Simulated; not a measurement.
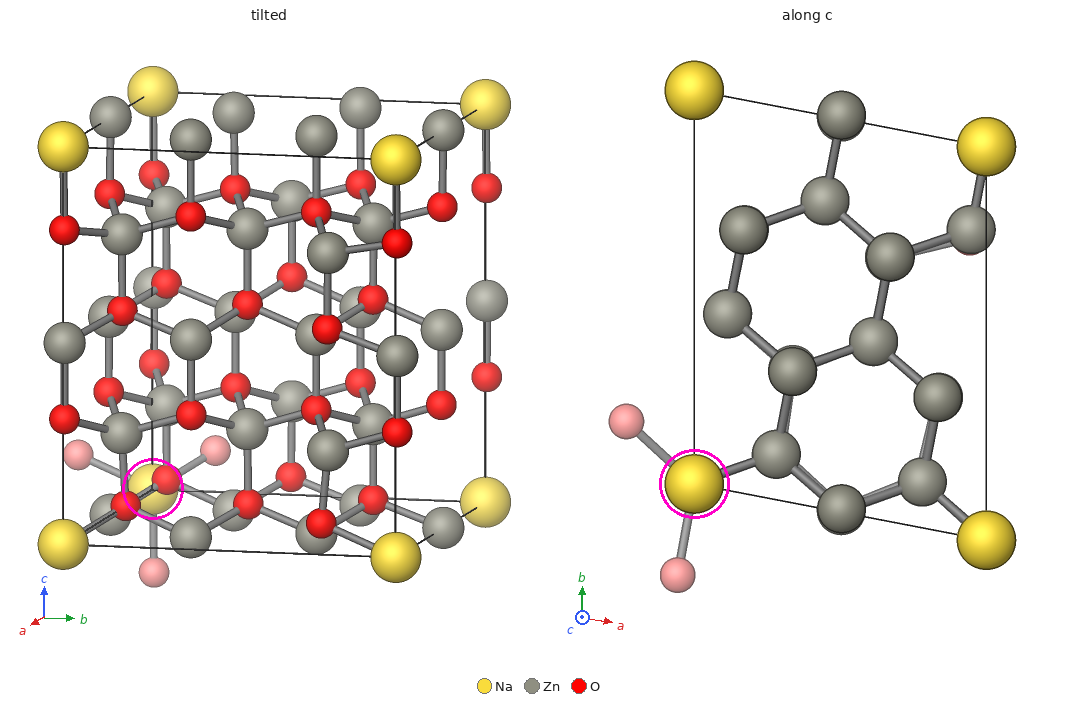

Ball-and-stick drawing of the structure, looking slightly off an axis and along the c axis. One cell (the run's own, in a reduced setting) is outlined, and atoms on its boundary appear in each equivalent place. The neighbours of the ringed atom that lie outside the box are added in fainter colours.

The composition is NaZn23O24.

> What is Zn bonded to?

Four O in a tetrahedral arrangement.

> How do the bonded atoms link up through the crystal?

The bonds build a three-dimensional framework.

The structure comes from a measured structure from the Crystallography Open Database, repeated into a supercell with a point defect put in. The atoms were relaxed in a fixed cell with the program, DFT, PBE, plane-wave PAW, scalar-relativistic.

At this level of theory the cell isn't at rest (compressed, at 6 GPa), so its distances can differ from those at equilibrium, the more so the softer the solid.

Time and hardware: the run behind this (48 atoms in its input) took 3 min of wall time on 4 threads of Intel Xeon 6975P-C (Granite Rapids), with a peak memory of 3.8 GiB. The host was shared with other jobs. The program was a development build.
